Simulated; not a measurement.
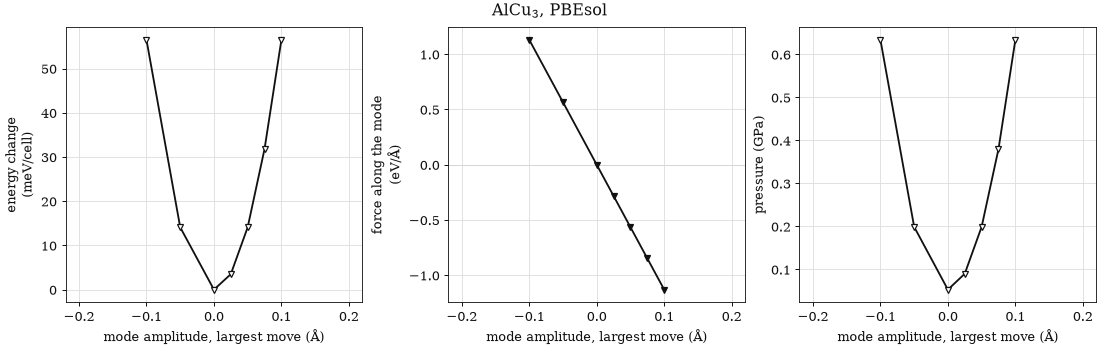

The figure shows the energy change, force along the mode and pressure against mode amplitude for AlCu₃, space group Fm-3m (No. 225).

Starting cell:
```yaml
crystal:
  lattice:
    - [0.00000, 2.88347, 2.88347]
    - [2.88347, 0.00000, 2.88347]
    - [2.88347, 2.88347, 0.00000]
  atoms:
    - { symbol: Al, position: [0.00000, 0.00000, 0.00000] }
    - { symbol: Cu, position: [0.50000, 0.50000, 0.50000] }
    - { symbol: Cu, position: [0.25000, 0.25000, 0.25000] }
    - { symbol: Cu, position: [0.75000, 0.75000, 0.75000] }
```

Displacement pattern for amplitude 1 (x, y, z for each atom, in the order of the cell):
| atom | x | y | z |
| --- | --- | --- | --- |
| Al1 | 1.00 | 0.00 | 0.00 |
| Cu2 | 0.06 | 0.00 | 0.00 |
| Cu3 | −0.24 | 0.00 | 0.00 |
| Cu4 | −0.24 | 0.00 | 0.00 |

Computed with an electronic-structure code: a normal mode of the cell frozen into a crystal at growing amplitude, by plane-wave density functional theory with PAW datasets, free energies less that of the undisturbed cell, pressure positive in compression; scalar-relativistic. Level: PBEsol, no spin polarisation.

- wave cutoff: 420 eV
- k mesh: 14×14×14
- occupations: Gaussian
- smearing width: 0.15 eV
- k shift: (0, 0, 0) (mesh steps)
- start: relaxed

The points at mode amplitude −0.15, −0.05, 0.1 and 0.2 follow from computed ones by symmetry.

The points at mode amplitude −0.200 Å, −0.150 Å, 0.125 Å, 0.150 Å, 0.175 Å and 0.200 Å are left out of the plot. What values does the calculation give there?

```tsv
mode amplitude, largest move (Å)	energy change (meV/cell)	force along the mode (eV/Å)	pressure (GPa)
-0.200	225.9	2.26	2.356
-0.150	127.2	1.69	1.355
0.125	88.3	-1.41	0.959
0.150	127.2	-1.69	1.355
0.175	173.0	-1.98	1.821
0.200	225.9	-2.26	2.356
```

Time and hardware: 9 of the runs behind this (PBEsol single point; inputs of 4 atoms) took 2.9 to 11 s of wall time each (median 8.2 s), on 2 threads of Intel Xeon 6975P-C (Granite Rapids). Launch command: `dft run input.yaml --threads 2 --pin off --max-ram 5120MiB --backend cpu --events-out ev --progress --plain --runs-dir out`. The hosts were shared, so the times are rough. The program was a development build.
